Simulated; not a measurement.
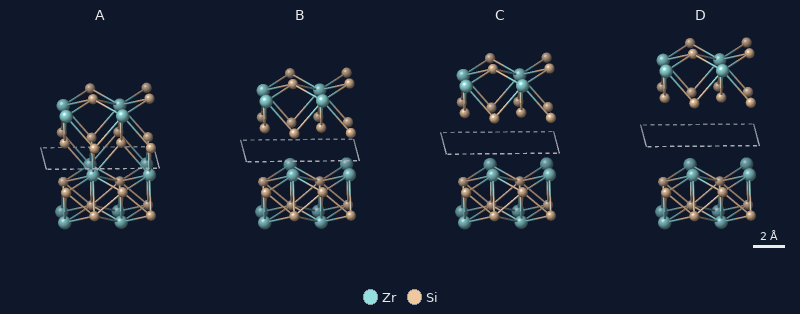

Frames of a one-coordinate scan of a crystal of ZrSi2 (Cmcm). Style: ball-and-stick. Shown: the layers on both sides of the dashed plane, from the side, nearly along that plane.

The calculation used DFT PBE, scalar-relativistic, plane waves, PAW. (plane-wave cutoff 420 eV; k-point mesh 13 × 13 × 4; occupations gaussian; smearing width 0.15 eV; no spin polarisation). Energies (free energies at the smearing named) are counted from the relaxed crystal.

**What is being scanned?**

The crystal is pulled apart rigidly along the normal of the (0 −1 0) plane of the conventional cell, at a cut between a plane of Zr below and one of Si above, 2.14 Å apart. In the frames the opening is 0.00 Å (A), 1.00 Å (B), 2.00 Å (C), 3.00 Å (D). One cut stands in each cell, which starts 14.8 Å high; nothing is relaxed, and the dashed outline marks the cut. Their energies are 0.000 J/m², 2.060 J/m², 3.621 J/m², 4.098 J/m².

Timing: 5 of the runs behind this (PBE single point; inputs of 12 atoms) took 69 s to 1.8 min of wall time each (median 80 s), on 2 threads of Intel Xeon at 2.7 GHz. The hosts were shared, and the program was a development build.
